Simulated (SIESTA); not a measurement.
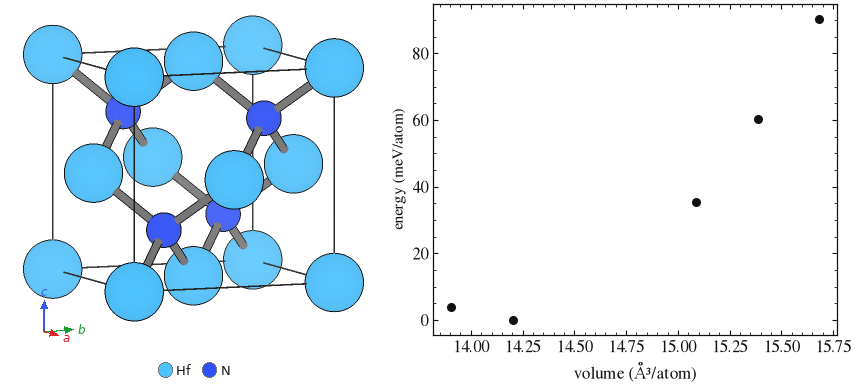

The figure shows the energy against volume for HfN, space group F-43m (No. 216). The conventional cell is drawn beside the plot.

The given structure:
```
Hf N
1.0
     0.00000    2.45482    2.45482
     2.45482    0.00000    2.45482
     2.45482    2.45482    0.00000
Hf N
1 1
Direct
  0.00000 0.00000 0.00000
  0.25000 0.25000 0.25000
```

Calculation (SIESTA 5.4.2): DFT in numerical atomic orbitals with pseudopotentials, no spin polarisation; energies at scaled volumes of the given cell, shape and fractions fixed, counted from the fit's minimum, third-order Birch-Murnaghan fit. Level: LDA.

- k mesh: 9×9×9
- occupations: Fermi–Dirac
- smearing width: 0.05 eV
- potentials: PseudoDojo 0.4 standard, converted to PSML, two zetas on semicore shells
- program settings: basis DZP, mesh cutoff 800 Ry

The points at volume 14.50 Å³/atom and 14.79 Å³/atom are left out of the plot. What values does the calculation give there?

```json
{"volume (Å³/atom)": "14.50", "energy (meV/atom)": "4.49"}
{"volume (Å³/atom)": "14.79", "energy (meV/atom)": "16.59"}
```

Keep in mind: mulliken charges mean little with such far-reaching orbitals; short basis over semicore shells.

Timing: a run of the LDA equation of state behind this (2 atoms in its input) took 4.4 min on one thread of Intel Xeon 6975P-C (Granite Rapids). The host was shared, so the time is rough.
